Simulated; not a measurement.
# MoS$_{2}$: geometry relaxation (part 2 of 2)

The same run, continued: MoS$_{2}$ (slab, 27 atoms in the cell); DFT PBE+D3(BJ), scalar-relativistic, plane waves, PAW, no spin polarisation; cutoff 420 eV, 2×2×1 k-mesh, Gaussian smearing of 0.05 eV. The structure derives from an entry of the Crystallography Open Database. The input holds or restrains some coordinates. It belongs to a series of runs on one base structure; here: clean slab, lower planes held.

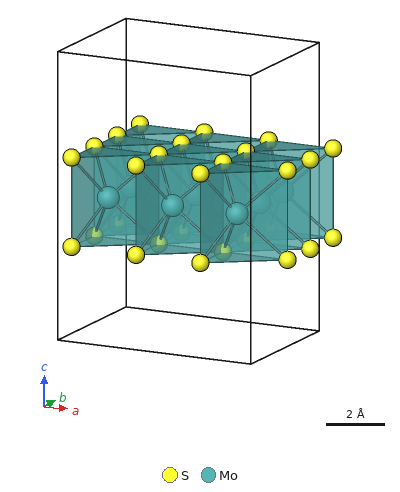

**Figure 1.** The geometry at step 2 of the log (polyhedral view of the cell of the calculation, with the vacuum cut short, seen slightly off an axis; polyhedra are completed across the faces of the cell).

## Output, continued
```
  k-point 0: bands = ["-61.5002", "-61.4685", "-61.4685", "-61.4685", "-61.4685", "-61.4685", "-61.4685", "-61.4525", "-61.4525", "-35.7229", "-35.7229", "-35.7229", "-35.7229", "-35.7229", "-35.7229", "-35.7216", "-35.7216", "-35.6756", "-35.6756", "-35.6598", "-35.5975", "-35.5975", "-35.5975", "-35.5975", "-35.5975", "-35.5975", "-35.5663", "-35.5663", "-35.4857", "-35.4857", "-35.4857", "-35.4857", "-35.4857", "-35.4857", "-35.4148", "-35.4148", "-14.8391", "-13.5308", "-13.4739", "-13.4739", "-13.4739", "-13.4739", "-13.4739", "-13.4739", "-12.9691", "-12.9691", "-12.9691", "-12.9691", "-12.9691", "-12.9691", "-12.5969", "-12.5969", "-12.5678", "-12.5678", "-6.3494", "-6.1527", "-6.1527", "-5.9573", "-5.9573", "-5.9573", "-5.9573", "-5.9573", "-5.9573", "-5.3185", "-5.3185", "-4.9128", "-4.9128", "-4.9128", "-4.9128", "-4.9128", "-4.9128", "-4.7849", "-4.7849", "-4.5772", "-4.5772", "-4.5772", "-4.5772", "-4.5772", "-4.5772", "-4.2172", "-4.2172", "-3.5869", "-3.5869", "-3.4951", "-3.4951", "-3.4951", "-3.4951", "-3.4951", "-3.4951", "-3.2368", "-3.2368", "-2.8689", "-2.8689", "-2.5240", "-2.3372", "-2.3372", "-2.3372", "-2.3372", "-2.3372", "-2.3372", "-2.1122", "-2.1122", "-1.9558", "-1.9558", "-1.9558", "-1.9558", "-1.9558", "-1.9558", "-1.6684", "-1.6684", "-1.6684", "-1.6684", "-1.6684", "-1.6684", "-0.7534", "-0.6652", "-0.6652", "1.1145", "1.1145", "1.6195", "1.6195", "1.6195", "1.6195", "1.6195", "1.6195", "1.6857", "1.6857", "1.6857", "1.6857", "1.6857", "1.6857", "2.1751", "2.1751", "2.3662", "2.3662", "2.4106", "2.4106", "2.7848", "2.7848", "2.7848", "2.7848", "2.7848", "2.7848", "2.9517"]
  k-point 1: bands = ["-61.4897", "-61.4897", "-61.4738", "-61.4738", "-61.4579", "-61.4579", "-61.4579", "-61.4579", "-61.4579", "-35.8224", "-35.7715", "-35.7715", "-35.7715", "-35.7715", "-35.6533", "-35.6533", "-35.6391", "-35.6391", "-35.6080", "-35.6080", "-35.5767", "-35.5767", "-35.5767", "-35.5767", "-35.5766", "-35.5621", "-35.5621", "-35.5621", "-35.5621", "-35.5192", "-35.5192", "-35.5091", "-35.4938", "-35.4938", "-35.4386", "-35.4386", "-14.4296", "-14.4296", "-13.7384", "-13.7384", "-13.3600", "-13.3600", "-13.0710", "-13.0710", "-12.9021", "-12.9021", "-12.9021", "-12.9021", "-12.8793", "-12.7393", "-12.7217", "-12.7217", "-12.7217", "-12.7217", "-6.5171", "-6.0409", "-6.0409", "-6.0409", "-6.0409", "-5.9232", "-5.9232", "-5.6359", "-5.6359", "-5.6229", "-5.6229", "-5.6229", "-5.6229", "-5.5392", "-4.7734", "-4.5140", "-4.5140", "-4.5140", "-4.5140", "-4.4816", "-4.4816", "-4.3709", "-4.3709", "-4.0121", "-4.0121", "-3.9105", "-3.9105", "-3.9105", "-3.9105", "-3.8859", "-3.8859", "-3.8204", "-3.6229", "-3.6229", "-3.0227", "-3.0227", "-3.0227", "-3.0227", "-2.8160", "-2.8160", "-2.6782", "-2.6782", "-2.5999", "-2.5999", "-2.5987", "-2.4131", "-2.4131", "-2.4131", "-2.4131", "-1.7579", "-1.7579", "-1.7155", "-1.7155", "-1.5674", "-1.4640", "-1.4640", "-1.3097", "-1.1449", "-1.1449", "-1.1449", "-1.1449", "-1.0087", "-1.0087", "1.2589", "1.2589", "1.6096", "1.6096", "1.6096", "1.6096", "1.6405", "1.6405", "1.6868", "1.8702", "1.8702", "1.9763", "1.9763", "2.0159", "2.0159", "2.0607", "2.0607", "2.1842", "2.2308", "2.2308", "2.2308", "2.2308", "2.7032", "2.7032", "2.7032", "2.7032", "2.7736"]
--- Relaxed structure (3 steps of the walk, 3 accepted, 0 SCFs on fresh bases) ---
  F+E_penalty+E_count = -60873.88089737 eV   max|allowed force component| = 6.222e-4 eV/Å
  atoms:
    - { symbol: S, position: [0.44444444444444436, 0.2222222222222222, 0.41825183220000006] }
    - { symbol: S, position: [0.4444444444444444, 0.5555555555555556, 0.41825183220000006] }
    - { symbol: S, position: [0.4444444444444444, 0.8888888888888888, 0.41825183220000006] }
    - { symbol: S, position: [0.7777777777777777, 0.2222222222222222, 0.41825183220000006] }
    - { symbol: S, position: [0.7777777777777777, 0.5555555555555556, 0.41825183220000006] }
    - { symbol: S, position: [0.7777777777777778, 0.8888888888888888, 0.41825183220000006] }
    - { symbol: S, position: [0.1111111111111111, 0.2222222222222222, 0.41825183220000006] }
    - { symbol: S, position: [0.1111111111111111, 0.5555555555555556, 0.41825183220000006] }
    - { symbol: S, position: [0.11111111111111116, 0.8888888888888888, 0.41825183220000006] }
    - { symbol: Mo, position: [0.22222222222222218, 0.1111111111111111, 0.5002297869619488] }
    - { symbol: Mo, position: [0.2222222222222222, 0.4444444444444444, 0.5002297869619488] }
    - { symbol: Mo, position: [0.2222222222222222, 0.7777777777777778, 0.5002297869619488] }
    - { symbol: Mo, position: [0.5555555555555555, 0.1111111111111111, 0.5002297869619488] }
    - { symbol: Mo, position: [0.5555555555555556, 0.4444444444444444, 0.5002297869619488] }
    - { symbol: Mo, position: [0.5555555555555556, 0.7777777777777778, 0.5002297869619488] }
    - { symbol: Mo, position: [0.8888888888888887, 0.1111111111111111, 0.5002297869619488] }
    - { symbol: Mo, position: [0.8888888888888887, 0.4444444444444444, 0.5002297869619488] }
    - { symbol: Mo, position: [0.8888888888888888, 0.7777777777777778, 0.5002297869619488] }
    - { symbol: S, position: [0.44444444444444436, 0.2222222222222222, 0.5822056992718949] }
    - { symbol: S, position: [0.4444444444444444, 0.5555555555555556, 0.5822056992718949] }
    - { symbol: S, position: [0.4444444444444444, 0.8888888888888888, 0.5822056992718949] }
    - { symbol: S, position: [0.7777777777777777, 0.2222222222222222, 0.5822056992718949] }
    - { symbol: S, position: [0.7777777777777777, 0.5555555555555556, 0.5822056992718949] }
    - { symbol: S, position: [0.7777777777777778, 0.8888888888888888, 0.5822056992718949] }
    - { symbol: S, position: [0.1111111111111111, 0.2222222222222222, 0.5822056992718949] }
    - { symbol: S, position: [0.1111111111111111, 0.5555555555555556, 0.5822056992718949] }
    - { symbol: S, position: [0.11111111111111116, 0.8888888888888888, 0.5822056992718949] }
```

## Trajectory as extended XYZ (Å, eV, eV/Å), 3 frames, from step=1 to step=3
```
27
Lattice="9.4588 0.0000 0.0000 -4.7294 8.1916 0.0000 0.0000 0.0000 19.1272" Properties=species:S:1:pos:R:3:forces:R:3 step=1 energy=-60873.87752
S     3.1529    1.8204    8.0000    0.0000   0.0000  -0.0718
S     1.5765    4.5509    8.0000    0.0000   0.0000  -0.0718
S     0.0000    7.2814    8.0000    0.0000   0.0000  -0.0718
S     6.3059    1.8204    8.0000    0.0000   0.0000  -0.0718
S     4.7294    4.5509    8.0000    0.0000   0.0000  -0.0718
S     3.1529    7.2814    8.0000    0.0000   0.0000  -0.0718
S     0.0000    1.8204    8.0000    0.0000   0.0000  -0.0718
S    -1.5765    4.5509    8.0000    0.0000   0.0000  -0.0718
S    -3.1529    7.2814    8.0000    0.0000   0.0000  -0.0718
Mo    1.5765    0.9102    9.5644    0.0000   0.0000  -0.0237
Mo    0.0000    3.6407    9.5644    0.0000   0.0000  -0.0237
Mo   -1.5765    6.3712    9.5644    0.0000   0.0000  -0.0237
Mo    4.7294    0.9102    9.5644    0.0000   0.0000  -0.0237
Mo    3.1529    3.6407    9.5644    0.0000   0.0000  -0.0237
Mo    1.5765    6.3712    9.5644    0.0000   0.0000  -0.0237
Mo    7.8824    0.9102    9.5644    0.0000   0.0000  -0.0237
Mo    6.3059    3.6407    9.5644    0.0000   0.0000  -0.0237
Mo    4.7294    6.3712    9.5644    0.0000   0.0000  -0.0237
S     3.1529    1.8204   11.1272    0.0000   0.0000   0.0955
S     1.5765    4.5509   11.1272    0.0000   0.0000   0.0955
S     0.0000    7.2814   11.1272    0.0000   0.0000   0.0955
S     6.3059    1.8204   11.1272    0.0000   0.0000   0.0955
S     4.7294    4.5509   11.1272    0.0000   0.0000   0.0955
S     3.1529    7.2814   11.1272    0.0000   0.0000   0.0955
S     0.0000    1.8204   11.1272    0.0000   0.0000   0.0955
S    -1.5765    4.5509   11.1272    0.0000   0.0000   0.0955
S    -3.1529    7.2814   11.1272    0.0000   0.0000   0.0955
27
Lattice="9.4588 0.0000 0.0000 -4.7294 8.1916 0.0000 0.0000 0.0000 19.1272" Properties=species:S:1:pos:R:3:forces:R:3 step=2 energy=-60873.88037
S     3.1529    1.8204    8.0000    0.0000   0.0000   0.0309
S     1.5765    4.5509    8.0000    0.0000   0.0000   0.0309
S     0.0000    7.2814    8.0000    0.0000   0.0000   0.0309
S     6.3059    1.8204    8.0000    0.0000   0.0000   0.0309
S     4.7294    4.5509    8.0000    0.0000   0.0000   0.0309
S     3.1529    7.2814    8.0000    0.0000   0.0000   0.0309
S     0.0000    1.8204    8.0000    0.0000   0.0000   0.0309
S    -1.5765    4.5509    8.0000    0.0000   0.0000   0.0309
S    -3.1529    7.2814    8.0000    0.0000   0.0000   0.0309
Mo    1.5765    0.9102    9.5696    0.0000   0.0000   0.0045
Mo    0.0000    3.6407    9.5696    0.0000   0.0000   0.0045
Mo   -1.5765    6.3712    9.5696    0.0000   0.0000   0.0045
Mo    4.7294    0.9102    9.5696    0.0000   0.0000   0.0045
Mo    3.1529    3.6407    9.5696    0.0000   0.0000   0.0045
Mo    1.5765    6.3712    9.5696    0.0000   0.0000   0.0045
Mo    7.8824    0.9102    9.5696    0.0000   0.0000   0.0045
Mo    6.3059    3.6407    9.5696    0.0000   0.0000   0.0045
Mo    4.7294    6.3712    9.5696    0.0000   0.0000   0.0045
S     3.1529    1.8204   11.1395    0.0000   0.0000  -0.0354
S     1.5765    4.5509   11.1395    0.0000   0.0000  -0.0354
S     0.0000    7.2814   11.1395    0.0000   0.0000  -0.0354
S     6.3059    1.8204   11.1395    0.0000   0.0000  -0.0354
S     4.7294    4.5509   11.1395    0.0000   0.0000  -0.0354
S     3.1529    7.2814   11.1395    0.0000   0.0000  -0.0354
S     0.0000    1.8204   11.1395    0.0000   0.0000  -0.0354
S    -1.5765    4.5509   11.1395    0.0000   0.0000  -0.0354
S    -3.1529    7.2814   11.1395    0.0000   0.0000  -0.0354
27
Lattice="9.4588 0.0000 0.0000 -4.7294 8.1916 0.0000 0.0000 0.0000 19.1272" Properties=species:S:1:pos:R:3:forces:R:3 step=3 energy=-60873.88090
S     3.1529    1.8204    8.0000    0.0000   0.0000   0.0003
S     1.5765    4.5509    8.0000    0.0000   0.0000   0.0003
S     0.0000    7.2814    8.0000    0.0000   0.0000   0.0003
S     6.3059    1.8204    8.0000    0.0000   0.0000   0.0003
S     4.7294    4.5509    8.0000    0.0000   0.0000   0.0003
S     3.1529    7.2814    8.0000    0.0000   0.0000   0.0003
S     0.0000    1.8204    8.0000    0.0000   0.0000   0.0003
S    -1.5765    4.5509    8.0000    0.0000   0.0000   0.0003
S    -3.1529    7.2814    8.0000    0.0000   0.0000   0.0003
Mo    1.5765    0.9102    9.5680    0.0000   0.0000  -0.0006
Mo    0.0000    3.6407    9.5680    0.0000   0.0000  -0.0006
Mo   -1.5765    6.3712    9.5680    0.0000   0.0000  -0.0006
Mo    4.7294    0.9102    9.5680    0.0000   0.0000  -0.0006
Mo    3.1529    3.6407    9.5680    0.0000   0.0000  -0.0006
Mo    1.5765    6.3712    9.5680    0.0000   0.0000  -0.0006
Mo    7.8824    0.9102    9.5680    0.0000   0.0000  -0.0006
Mo    6.3059    3.6407    9.5680    0.0000   0.0000  -0.0006
Mo    4.7294    6.3712    9.5680    0.0000   0.0000  -0.0006
S     3.1529    1.8204   11.1360    0.0000   0.0000   0.0003
S     1.5765    4.5509   11.1360    0.0000   0.0000   0.0003
S     0.0000    7.2814   11.1360    0.0000   0.0000   0.0003
S     6.3059    1.8204   11.1360    0.0000   0.0000   0.0003
S     4.7294    4.5509   11.1360    0.0000   0.0000   0.0003
S     3.1529    7.2814   11.1360    0.0000   0.0000   0.0003
S     0.0000    1.8204   11.1360    0.0000   0.0000   0.0003
S    -1.5765    4.5509   11.1360    0.0000   0.0000   0.0003
S    -3.1529    7.2814   11.1360    0.0000   0.0000   0.0003
```

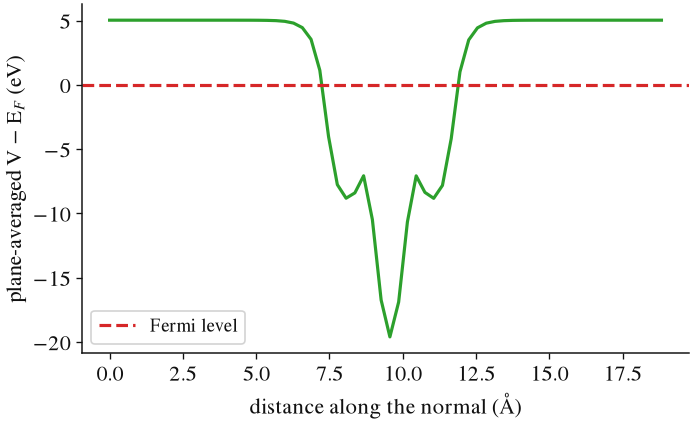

**Figure 2.** Plane average of the electrostatic potential energy of an electron across the cell, from the Fermi level. The vacuum level lies 5.03 eV above the Fermi level.

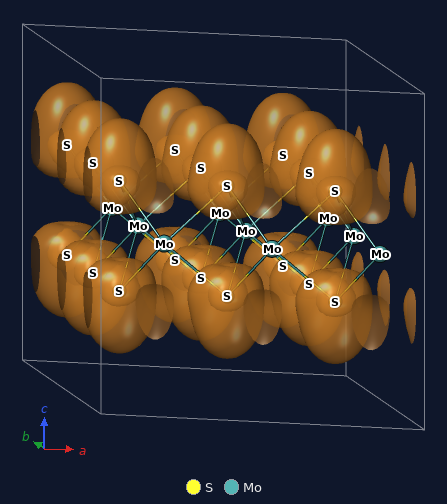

**Figure 3.** Isosurface of the electron localisation function at 0.7 (orange), seen slightly off an axis. Only the valence region is drawn (cores and ρ < 0.01 e/Å³ removed). Sticks mark near contacts. Counts are for one cell; the picture repeats the cell along the surface. Along the contacts the grid gives the following. Mo–S (2.40 Å): the ELF is about 0.45 at the midpoint. The plotted fields are those of the smooth pseudo-waves, so they aren't physical inside the PAW spheres.

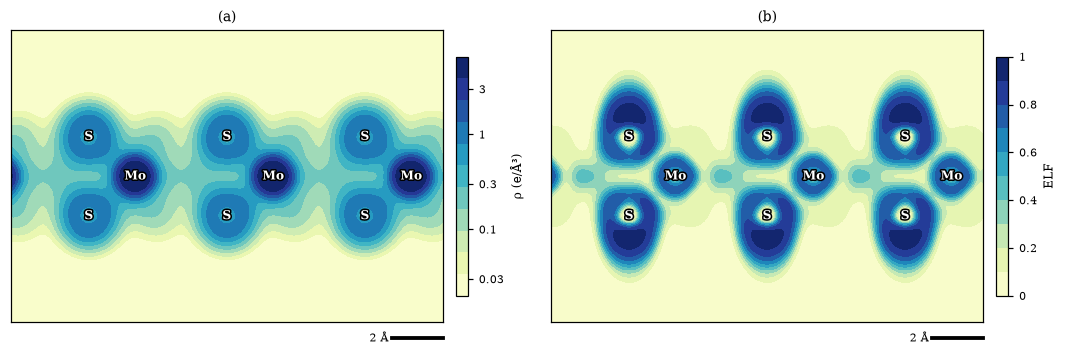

**Figure 4.** (a) valence charge density (pseudo); (b) electron localisation function on the (110) plane of the calculation cell, a cut from vacuum to vacuum. Atoms in the plane: S and Mo. Mo–S (2.40 Å): ρ is about 0.61 e/Å³ halfway; the ELF is about 0.45 at the midpoint. The density dies away to nearly zero in the vacuum. The strong features right at Mo lie inside the PAW spheres (semicore, d or f shells) and say nothing about bonding.

This output came from the following input.

## The input
```yaml
crystal:
  lattice:
    - [9.458846266, 0.0, 0.0]
    - [-4.729423133, 8.1916011569, 0.0]
    - [0.0, 0.0, 19.1272324097]
  atoms:
    - { symbol: S, position: [0.4444444444, 0.2222222222, 0.4182518322] }
    - { symbol: S, position: [0.4444444444, 0.5555555556, 0.4182518322] }
    - { symbol: S, position: [0.4444444444, 0.8888888889, 0.4182518322] }
    - { symbol: S, position: [0.7777777778, 0.2222222222, 0.4182518322] }
    - { symbol: S, position: [0.7777777778, 0.5555555556, 0.4182518322] }
    - { symbol: S, position: [0.7777777778, 0.8888888889, 0.4182518322] }
    - { symbol: S, position: [0.1111111111, 0.2222222222, 0.4182518322] }
    - { symbol: S, position: [0.1111111111, 0.5555555556, 0.4182518322] }
    - { symbol: S, position: [0.1111111111, 0.8888888889, 0.4182518322] }
    - { symbol: Mo, position: [0.2222222222, 0.1111111111, 0.5000400417] }
    - { symbol: Mo, position: [0.2222222222, 0.4444444444, 0.5000400417] }
    - { symbol: Mo, position: [0.2222222222, 0.7777777778, 0.5000400417] }
    - { symbol: Mo, position: [0.5555555556, 0.1111111111, 0.5000400417] }
    - { symbol: Mo, position: [0.5555555556, 0.4444444444, 0.5000400417] }
    - { symbol: Mo, position: [0.5555555556, 0.7777777778, 0.5000400417] }
    - { symbol: Mo, position: [0.8888888889, 0.1111111111, 0.5000400417] }
    - { symbol: Mo, position: [0.8888888889, 0.4444444444, 0.5000400417] }
    - { symbol: Mo, position: [0.8888888889, 0.7777777778, 0.5000400417] }
    - { symbol: S, position: [0.4444444444, 0.2222222222, 0.5817481678] }
    - { symbol: S, position: [0.4444444444, 0.5555555556, 0.5817481678] }
    - { symbol: S, position: [0.4444444444, 0.8888888889, 0.5817481678] }
    - { symbol: S, position: [0.7777777778, 0.2222222222, 0.5817481678] }
    - { symbol: S, position: [0.7777777778, 0.5555555556, 0.5817481678] }
    - { symbol: S, position: [0.7777777778, 0.8888888889, 0.5817481678] }
    - { symbol: S, position: [0.1111111111, 0.2222222222, 0.5817481678] }
    - { symbol: S, position: [0.1111111111, 0.5555555556, 0.5817481678] }
    - { symbol: S, position: [0.1111111111, 0.8888888889, 0.5817481678] }
basis:
  ecutwfc: 420
kpoints:
  mp_grid: { grid: [2, 2, 1] }
hamiltonian:
  xc: pbe
  dispersion: d3bj
scf:
  occupations: { method: gaussian, width: 0.05 }
output:
  forces: true
  eigenvalues: true
  write_density: true
  write_potential: true
  elf: true
  volumetric_format: npy
relax:
  adjacent_minimum: "off"
  f_tol: 0.03
  max_steps: 70
  constraints: [{ sites: [0, 1, 2, 3, 4, 5, 6, 7, 8] }]
efield:
  axis: 3
  dipole_correction: true
  ramp_width: 0.04
```

Launch command:
```bash
dft run input.yaml --threads 8 --pin off --max-ram 20480MiB --backend cpu --events-out ev --progress --plain --runs-dir out
```

## Key numbers

| quantity | value |
| --- | --- |
| outcome | converged under the restraints of the input |
| electrons treated | 234 |
| free energy | −60873.8809 eV |
| vacuum level above the Fermi level, top face | 5.03 eV |
| vacuum level above the Fermi level, bottom face | 5.03 eV |
| Fermi energy | 0.225 eV |
| gap on the k-point mesh | 1.78 eV |
| final volume | 1482.04 Å³ |
| vacuum level above the Fermi level (upper face) | 5.03 eV |
| largest force (length of the vector) at the end, held atoms and coordinates included | 0.001 eV/Å |
| hardware | 8 threads of AMD EPYC (Zen 3), 32 GiB of memory available, shared host |
| wall time | 11 s (CPU time 82 s) |
| peak memory | 2.5 GiB |
